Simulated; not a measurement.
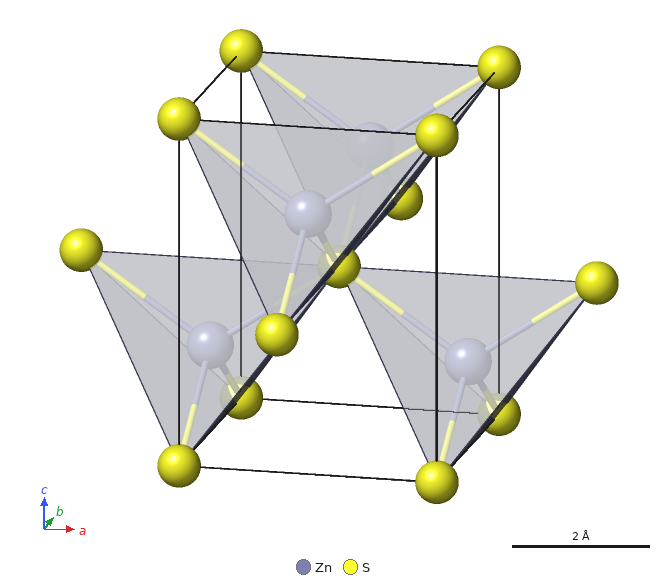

Structure drawing (polyhedral), viewed slightly off an axis. The conventional unit cell is outlined; an atom on or near a face, edge or corner is repeated at each equivalent position. Some atoms of the next cells are drawn as well.

ZnS, space group I-4m2 (No. 119), a = 3.883 Å, b = 3.883 Å, c = 5.265 Å, α = 90.00°, β = 90.00°, γ = 90.00°. The initial geometry was a structure as deposited in the Crystallography Open Database. The cell was then strained or its atoms displaced on purpose. It was run through an electronic-structure code as a DFT input.

This one geometry was computed with an electronic-structure code (DFT, plane waves, PAW) at three levels of theory: HSE06, r2SCAN and PBE. It was relaxed with r2SCAN and then strained.

> Which level gives the highest pressure at this volume, and what does that say about its equilibrium volume?

Highest: PBE (1.1 GPa), which points to the largest equilibrium volume. Lowest, with the smallest volume: r2SCAN (-1.1 GPa). Levels within 0.5 GPa of each other can't be told apart.

> How does the band gap change with the level of theory?

PBE: a gap of 1.99 eV, direct; r2SCAN: a gap of 2.54 eV, direct; HSE06: a gap of 3.21 eV, direct.

> Collect the results in a table.

| level | cutoff (eV) | k-mesh of the run's cell | gap (eV) | pressure (GPa) |
| --- | --- | --- | --- | --- |
| HSE06 | 420 | 6×6×6 | 3.21 | 0.4 |
| r2SCAN | 500 | 8×8×8 | 2.54 | -1.1 |
| PBE | 420 | 8×8×8 | 1.99 | 1.1 |

Gaps are taken on the k-mesh or band path of each run.

Wall times with 2 atoms in the input: PBE single point, 1.9 s; r2SCAN single point, 3.8 s; HSE06 single point, 43 s. They ran on 4 threads of Intel Xeon at 2.7 GHz. Launch command: `dft run input.yaml --threads 4 --pin off --max-ram 5529MiB --backend cpu --events-out ev --progress --plain --runs-dir out`. This isn't a like-for-like benchmark. The hosts were shared, so the times are rough. The program was a development build.
